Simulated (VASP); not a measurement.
Run report: CdS, single-point calculation

- system: CdS (F-43m, 2 atoms in the cell)
- method: Kohn-Sham DFT of a periodic cell, PBEsol, VASP PAW PBE potentials, recommended, no spin polarisation (VASP 6.6.1)

The structure derives from a Materials Project entry.

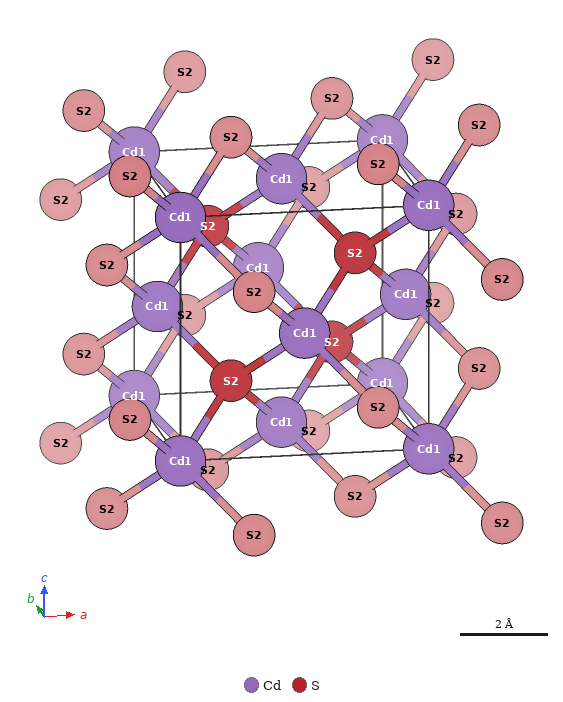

**Figure 1.** The input geometry (ball-and-stick view of the cell 4 times as large as that of the calculation, set on its symmetry axes, seen slightly off an axis; neighbours outside the cell are drawn fainter; atoms are numbered from 1 in the order of the input). Near neighbours in the crystal (not all of them lie inside the picture): Cd has 4 S at 2.53 Å; S has 4 Cd at 2.53 Å.

**Summary**

- outcome: converged
- space group (tolerance 0.01 Å): F-43m (216)
- electrons treated: 18
- free energy: −6.8139 eV
- Fermi energy: 1.949 eV
- gap on the k-point mesh: 1.01 eV
- pressure: 0.06 GPa
- largest force (length of the vector): under 0.001 eV/Å
- hardware: 1 thread of Intel Xeon @ 2.50GHz (Skylake/Cascade Lake), 64 GiB of memory available, shared host
- wall time: 20 s
- peak memory: 0.18 GiB

**INCAR**
```
  ALGO = Fast
  EDIFF = 1E-6
  ENCUT = 520
  GGA = PS
  ISIF = 2
  ISMEAR = 0
  LASPH = True
  LCHARG = True
  LELF = True
  LREAL = False
  LVHAR = True
  LWAVE = False
  NBANDS = 16
  NELM = 100
  PREC = Accurate
  SIGMA = 0.5
```

**KPOINTS**
```
k-points
0
Gamma
  8 8 8
```

**POSCAR**
```
CdS
1.0
    0.0000000000      2.9178400000      2.9178400000
    2.9178400000      0.0000000000      2.9178400000
    2.9178400000      2.9178400000      0.0000000000
Cd S
1 1
Direct
    0.0000000000      0.0000000000      0.0000000000
    0.7500000000      0.7500000000      0.7500000000
```

Launched with:
```bash
cat potpaw_PBE.64/Cd/POTCAR potpaw_PBE.64/S/POTCAR > POTCAR
mpirun -np 1 vasp_std > vasp.out
```

**OSZICAR**
```
N       E                     dE             d eps       ncg     rms          rms(c)
DAV:   1     0.105046783304E+03    0.10505E+03   -0.90133E+03   952   0.102E+03
DAV:   2    -0.320475514290E+01   -0.10825E+03   -0.10240E+03  1160   0.250E+02
DAV:   3    -0.728734958660E+01   -0.40826E+01   -0.40768E+01  1152   0.501E+01
DAV:   4    -0.731281855334E+01   -0.25469E-01   -0.25467E-01  1184   0.392E+00
DAV:   5    -0.731316074348E+01   -0.34219E-03   -0.34219E-03  1144   0.424E-01    0.777E+00
RMM:   6    -0.683991800519E+01    0.47324E+00   -0.69430E-01   934   0.533E+00    0.636E+00
RMM:   7    -0.681716724547E+01    0.22751E-01   -0.12323E-01   979   0.189E+00    0.277E+00
RMM:   8    -0.681371455777E+01    0.34527E-02   -0.94543E-03  1048   0.808E-01    0.689E-01
RMM:   9    -0.681377598754E+01   -0.61430E-04   -0.21620E-03  1079   0.351E-01    0.167E-01
RMM:  10    -0.681384139817E+01   -0.65411E-04   -0.36308E-04  1074   0.130E-01    0.958E-02
RMM:  11    -0.681387340886E+01   -0.32011E-04   -0.94565E-05  1027   0.745E-02    0.676E-02
RMM:  12    -0.681386990461E+01    0.35042E-05   -0.23590E-05  1071   0.332E-02    0.938E-03
RMM:  13    -0.681387060082E+01   -0.69621E-06   -0.58217E-06   930   0.171E-02
   1 F= -.68138706E+01 E0= -.68131666E+01  d E =-.140807E-02
```

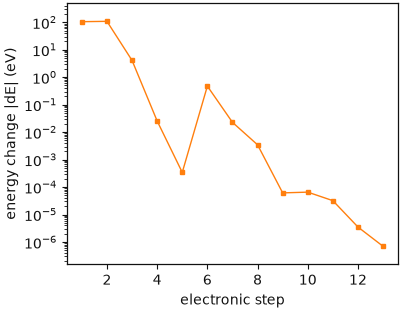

**Figure 2.** Convergence of the self-consistent field: energy change |dE| against the electronic step. It takes 13 electronic steps. The density is held fixed in the first few steps, and dE rises again when its update begins.

**Parts of OUTCAR**
```
EDIFF = 1E-6
   ENCUT = 520
   GGA = PS
   ISIF = 2
   ISMEAR = 0
   LASPH = True
   LREAL = False
   NELM = 100
   PREC = Accurate

 ion  position               nearest neighbor table
   1  0.000  0.000  0.000-   2 2.53   2 2.53   2 2.53   2 2.53
   2  0.750  0.750  0.750-   1 2.53   1 2.53   1 2.53   1 2.53

  LATTYP: Found a face centered cubic cell.
 ALAT       =     5.8356800000

  Lattice vectors:

 A1 = (   0.0000000000,   2.9178400000,   2.9178400000)
 A2 = (   2.9178400000,   0.0000000000,   2.9178400000)
 A3 = (   2.9178400000,   2.9178400000,   0.0000000000)

Analysis of symmetry for initial positions (statically):
=====================================================================
 Subroutine PRICEL returns:
 Original cell was already a primitive cell.

 Routine SETGRP: Setting up the symmetry group for a
 face centered cubic supercell.

 Subroutine GETGRP returns: Found 24 space group operations
 (whereof 24 operations were pure point group operations)
 out of a pool of 48 trial point group operations.

The static configuration has the point symmetry T_d .

Analysis of symmetry for dynamics (positions and initial velocities):
=====================================================================
 Subroutine PRICEL returns:
 Original cell was already a primitive cell.

 Routine SETGRP: Setting up the symmetry group for a
 face centered cubic supercell.

 Subroutine GETGRP returns: Found 24 space group operations
 (whereof 24 operations were pure point group operations)
 out of a pool of 48 trial point group operations.

The dynamic configuration has the point symmetry T_d .

 Subroutine INISYM returns: Found 24 space group operations
 (whereof 24 operations are pure point group operations),
 and found     1 'primitive' translations

----------------------------------------------------------------------------------------

                                     Primitive cell

  volume of cell :      49.6838

  direct lattice vectors                    reciprocal lattice vectors
     0.000000000  2.917840000  2.917840000    -0.171359636  0.171359636  0.171359636
     2.917840000  0.000000000  2.917840000     0.171359636 -0.171359636  0.171359636
     2.917840000  2.917840000  0.000000000     0.171359636  0.171359636 -0.171359636

  length of vectors
     4.126448901  4.126448901  4.126448901     0.296803596  0.296803596  0.296803596

  position of ions in fractional coordinates (direct lattice)
     0.000000000  0.000000000  0.000000000
     0.750000000  0.750000000  0.750000000

  ion indices of the primitive-cell ions
   primitive index   ion index
                 1           1
                 2           2

----------------------------------------------------------------------------------------

 KPOINTS: k-points

Automatic generation of k-mesh.
 Grid dimensions read from file:
 generate k-points for:    8    8    8

 Generating k-lattice:

  Cartesian coordinates                     Fractional coordinates (reciprocal lattice)
    -0.021419954  0.021419954  0.021419954     0.125000000  0.000000000  0.000000000
     0.021419954 -0.021419954  0.021419954     0.000000000  0.125000000  0.000000000
     0.021419954  0.021419954 -0.021419954     0.000000000  0.000000000  0.125000000

  Length of vectors
     0.037100449  0.037100449  0.037100449

  Shift w.r.t. Gamma in fractional coordinates (k-lattice)
     0.000000000  0.000000000  0.000000000

 Subroutine IBZKPT returns following result:
 ===========================================

 Found     29 irreducible k-points:

 Following reciprocal coordinates:
            Coordinates               Weight
  0.000000  0.000000  0.000000      1.000000
  0.125000  0.000000  0.000000      8.000000
  0.250000  0.000000  0.000000      8.000000
  0.375000  0.000000  0.000000      8.000000
  0.500000  0.000000  0.000000      4.000000
  0.125000  0.125000  0.000000      6.000000
  0.250000  0.125000  0.000000     24.000000
  0.375000  0.125000  0.000000     24.000000
  0.500000  0.125000  0.000000     24.000000
 -0.375000  0.125000  0.000000     24.000000
 -0.250000  0.125000  0.000000     24.000000
 -0.125000  0.125000  0.000000     12.000000
  0.250000  0.250000  0.000000      6.000000
  0.375000  0.250000  0.000000     24.000000
  0.500000  0.250000  0.000000     24.000000
 -0.375000  0.250000  0.000000     24.000000
 -0.250000  0.250000  0.000000     12.000000
  0.375000  0.375000  0.000000      6.000000
  0.500000  0.375000  0.000000     24.000000
 -0.375000  0.375000  0.000000     12.000000
  0.500000  0.500000  0.000000      3.000000
  0.375000  0.250000  0.125000     24.000000
  0.500000  0.250000  0.125000     48.000000
 -0.375000  0.250000  0.125000     24.000000
 [... further k-points ...]
   k-points           NKPTS =     29   k-points in BZ     NKDIM =     29   number of bands    NBANDS=     16
   number of dos      NEDOS =    301   number of ions     NIONS =      2
   total plane-waves  NPLWV =  32768
   dimension x,y,z NGX =    32 NGY =   32 NGZ =   32
   dimension x,y,z NGXF=    64 NGYF=   64 NGZF=   64
   ions per type =               1   1
   NGX,Y,Z   is equivalent  to a cutoff of  12.89, 12.89, 12.89 a.u.
   NGXF,Y,Z  is equivalent  to a cutoff of  25.78, 25.78, 25.78 a.u.
 SYSTEM =  unknown system
   PREC   = accura    normal or accurate (medium, high low for compatibility)
   ISTART =      0    job   : 0-new  1-cont  2-samecut
   ICHARG =      2    charge: 1-file 2-atom 10-const
   ISPIN  =      1    spin polarized calculation?
   LNONCOLLINEAR =      F non collinear calculations
   LSORBIT =      F    spin-orbit coupling
   LASPH  =      T    aspherical Exc in radial PAW
   ENCUT  =  520.0 eV  38.22 Ry    6.18 a.u.   7.67  7.67  7.67*2*pi/ulx,y,z
   NELM   =    100;   NELMIN=  2; NELMDL= -5     # of ELM steps
   EDIFF  = 0.1E-05   stopping-criterion for ELM
   LREAL  =      F    real-space projection
   EDIFFG = 0.1E-04   stopping-criterion for IOM
   NSW    =      0    number of steps for IOM
   IBRION =     -1    ionic relax: 0-MD 1-quasi-New 2-CG
   NFREE  =      0    steps in history (QN), initial steepest desc. (CG)
   ISIF   =      2    stress and relaxation
   ISYM   =      2    0-nonsym 1-usesym 2-fastsym
   POTIM  = 0.5000    time-step for ionic-motion
   TEBEG  =    0.0;   TEEND  =   0.0 temperature during run
   PSTRESS=    0.0 pullay stress
   NELECT =      18.0000    total number of electrons
   NUPDOWN=      -1.0000    fix difference up-down
   EMIN   =  10.00;   EMAX   =-10.00  energy-range for DOS
   EFERMI =   0.00;   METHOD = LEGACY
   ISMEAR =     0;   SIGMA  =   0.50  broadening in eV -4-tet -1-fermi 0-gaus
   EFERMI_NEDOS =   21; number of points for ismear=-14 and -15
   IALGO  =     68    algorithm
   IMIX   =      4    mixing-type and parameters
     AMIX     =   0.40;   BMIX     =  1.00
     AMIX_MAG =   1.60;   BMIX_MAG =  1.00
  volume/ion in A,a.u.               =      24.84       167.64
  Fermi-wavevector in a.u.,A,eV,Ry     =   1.167063  2.205429 18.531616  1.362035
  Thomas-Fermi vector in A             =   2.303568
   LORBIT       =      0    0 simple, 1 ext, 2 COOP (PROOUT), +10 PAW based schemes
   GGA     = PS    functional components
   LHFCALC =     F    Hartree Fock is set to
   AEXX    =    0.0000 exact exchange contribution
   IVDW    =     0    specifies the selected vdW correction
   LEPSILON=     F    determine dielectric tensor
   LRPA    =     F    only Hartree local field effects (RPA)
 non-spin polarized calculation
 RMM-DIIS sequential band-by-band and
 Gauss-broadening in eV      SIGMA  =   0.50
  energy-cutoff  :      520.00
  volume of cell :       49.68
 maximum number of plane-waves:      1363
   NGX = 15   NGY = 15   NGZ = 15

 number of electron      18.0000005 magnetization

 Free energy of the ion-electron system (eV)
  ---------------------------------------------------
  ext. energy  EPLUGINS =         0.00000000
  ---------------------------------------------------
  free energy    TOTEN  =        -6.81387060 eV

  energy without entropy =       -6.81246253  energy(sigma->0) =       -6.81316657

 E-fermi :   1.9489     XC(G=0):  -9.3723     alpha+bet : -7.0801

 val. band max:        1.1983867973   @ k =   0.0000   0.0000   0.0000
 cond. band min:       2.2044844326   @ k =   0.0000   0.0000   0.0000
 fundamental gap:      1.0060976353
 Fermi energy:         1.9489118174

 k-point     1 :       0.0000    0.0000    0.0000
  band No.  band energies     occupation
      1     -11.1777      2.00000
      2      -6.5241      2.00000
      3      -6.5241      2.00000
      4      -6.5241      2.00000
      5      -6.0376      2.00000
      6      -6.0376      2.00000
      7       1.1984      1.96623
      8       1.1984      1.96623
      9       1.1984      1.96623
     10       2.2045      0.46976
     11       7.6447      0.00000
     12       7.6447      0.00000
     13       7.6447      0.00000
     14      12.4001      0.00000
     15      12.6431      0.00000
     16      12.6431      0.00000

 k-point     2 :       0.1250    0.0000    0.0000
  band No.  band energies     occupation
      1     -11.1141      2.00000
      2      -6.5013      2.00000
      3      -6.5013      2.00000
      4      -6.4717      2.00000
      5      -6.0388      2.00000
      6      -6.0388      2.00000
      7       0.1373      2.00000
      8       1.0742      1.98664
      9       1.0742      1.98664
     10       3.0734      0.00147
     11       7.3741      0.00000
     12       7.8461      0.00000
     13       7.8461      0.00000
     14      12.0074      0.00000
     15      12.0074      0.00000
     16      12.9848      0.00000

 k-point     3 :       0.2500    0.0000    0.0000
  band No.  band energies     occupation
      1     -10.9594      2.00000
      2      -6.4521      2.00000
      3      -6.4521      2.00000
      4      -6.2811      2.00000
      5      -6.0335      2.00000
      6      -6.0335      2.00000
      7      -1.3433      2.00000
      8       0.7952      1.99890
      9       0.7952      1.99890
     10       3.8647      0.00000
     11       7.3737      0.00000
     12       8.1536      0.00000
     13       8.1536      0.00000
     14      11.7611      0.00000
     15      11.7611      0.00000
     16      12.3097      0.00000

 k-point     4 :       0.3750    0.0000    0.0000
  band No.  band energies     occupation
      1     -10.8044      2.00000
      2      -6.4142      2.00000
      3      -6.4142      2.00000
      4      -6.0134      2.00000
      5      -6.0134      2.00000
      6      -5.9233      2.00000
      7      -2.6571      2.00000
      8       0.5379      1.99993
      9       0.5379      1.99993
     10       4.0822      0.00000
     11       8.0713      0.00000
     12       8.1693      0.00000
     13       8.1693      0.00000
     14      11.9529      0.00000
     15      12.6273      0.00000
     16      12.6273      0.00000

 k-point     5 :       0.5000    0.0000    0.0000
  band No.  band energies     occupation
      1     -10.7406      2.00000
      2      -6.4026      2.00000
      3      -6.4026      2.00000
      4      -5.9997      2.00000
      5      -5.9997      2.00000
      6      -5.6581      2.00000
      7      -3.2740      2.00000
      8       0.4360      1.99998
      9       0.4360      1.99998
     10       4.0878      0.00000
     11       8.1119      0.00000
     12       8.1119      0.00000
     13       8.5226      0.00000
     14      12.0720      0.00000
     15      13.7014      0.00000
     16      13.7014      0.00000

 [... the levels of 18 k-points are left out ...]

 k-point    24 :      -0.3750    0.2500    0.1250
  band No.  band energies     occupation
      1     -10.6741      2.00000
      2      -6.3595      2.00000
      3      -6.3201      2.00000
      4      -6.0654      2.00000
      5      -6.0110      2.00000
      6      -5.5424      2.00000
      7      -2.9789      2.00000
      8      -0.7739      2.00000
      9      -0.0418      2.00000
     10       5.4858      0.00000
     11       6.8878      0.00000
     12       8.3171      0.00000
     13       9.4595      0.00000
     14      11.5802      0.00000
     15      13.3821      0.00000
     16      14.3148      0.00000

 [... further k-points ...]

------------------------ aborting loop because EDIFF is reached ----------------------------------------

  FORCE on cell =-STRESS in cart. coord.  units (eV):
  Direction    XX          YY          ZZ          XY          YZ          ZX
  --------------------------------------------------------------------------------------
  -------------------------------------------------------------------------------------
  Total        0.0187735      0.0187735      0.0187735      0.0000000      0.0000000      0.0000000
  in kB        0.6053975      0.6053975      0.6053975      0.0000000      0.0000000      0.0000000
  external PRESSURE =       0.6053975 kB  Pullay stress =       0.0000000 kB

 VOLUME and BASIS-vectors are now :
 -----------------------------------------------------------------------------
  energy-cutoff  :      520.00
  volume of cell :       49.68
      direct lattice vectors                 reciprocal lattice vectors
     0.000000000  2.917840000  2.917840000    -0.171359636  0.171359636  0.171359636
     2.917840000  0.000000000  2.917840000     0.171359636 -0.171359636  0.171359636
     2.917840000  2.917840000  0.000000000     0.171359636  0.171359636 -0.171359636

 POSITION                                       TOTAL-FORCE (eV/Angst)
 -----------------------------------------------------------------------------------
      0.00000      0.00000      0.00000        -0.000000     -0.000000     -0.000000
      4.37676      4.37676      4.37676         0.000000      0.000000      0.000000
 -----------------------------------------------------------------------------------
    total drift:                                0.000000      0.000000      0.000000

  FREE ENERGIE OF THE ION-ELECTRON SYSTEM (eV)
  ---------------------------------------------------
  free  energy   TOTEN  =        -6.8138706008 eV

  energy  without entropy=       -6.8124625336  energy(sigma->0) =       -6.81316657
```

**CONTCAR**
```
CdS
   1.00000000000000
     0.0000000000000000    2.9178400000000000    2.9178400000000000
     2.9178400000000000    0.0000000000000000    2.9178400000000000
     2.9178400000000000    2.9178400000000000    0.0000000000000000
  Cd              S
     1     1
Direct
     0.0000000000000000    0.0000000000000000    0.0000000000000000
     0.7500000000000000    0.7500000000000000    0.7500000000000000

  0.00000000E+00  0.00000000E+00  0.00000000E+00
  0.00000000E+00  0.00000000E+00  0.00000000E+00
```
